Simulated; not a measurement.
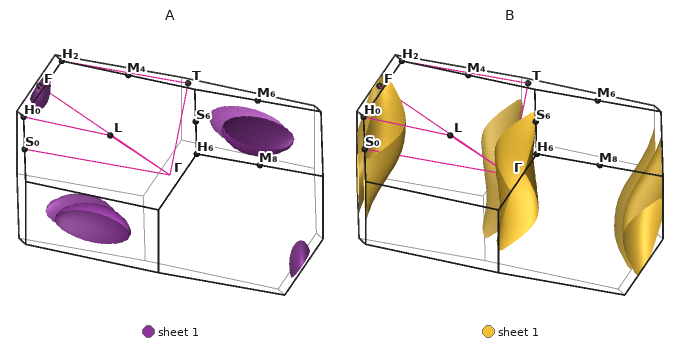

Constant-energy surfaces of BN (space group R3m, No. 160) near its two band edges (0.20 eV into the valence band, 0.20 eV into the conduction band), in unknown order.

Method: DFT PBE, scalar-relativistic, plane waves, PAW; levels and slopes on a k mesh at the converged density. No spin polarisation. Mesh 18×18×18, interpolated with the band slopes. Cell and positions as given, without relaxation (residual pressure 4 GPa). The cell comes from a database of computed structures, not from a measurement.

Masses come from a second pass at points close to the extrema; at the energies drawn a band may no longer be parabolic.

Question: Which panel shows the holes and which the electrons?

Answer: B shows the valence band (holes), A the conduction band (electrons).

Question: Describe the extrema and the gap.

Answer: Valence band (extrema up to 0.20 eV from the edge): six equivalent maxima on the Γ–S₀ line, nearly flat in one direction, with masses 0.62 and 0.63 mₑ across. Band 4 forms the valence edge.
Conduction band (extrema up to 0.20 eV from the edge): three equivalent minima at F, principal masses 0.23, 1.03 and 2.89 mₑ. Band 5 forms the conduction edge.
The gap is indirect, 4.23 eV at this level of theory (semilocal functionals give gaps that are too small, and can reorder valleys that lie close).

The mesh is coarse (steps of 0.16 Å⁻¹).

The run (self-consistency and the dense mesh) took 19 s on 1 thread of Arm Neoverse V2, with other jobs on the host, peak memory 0.39 GiB.
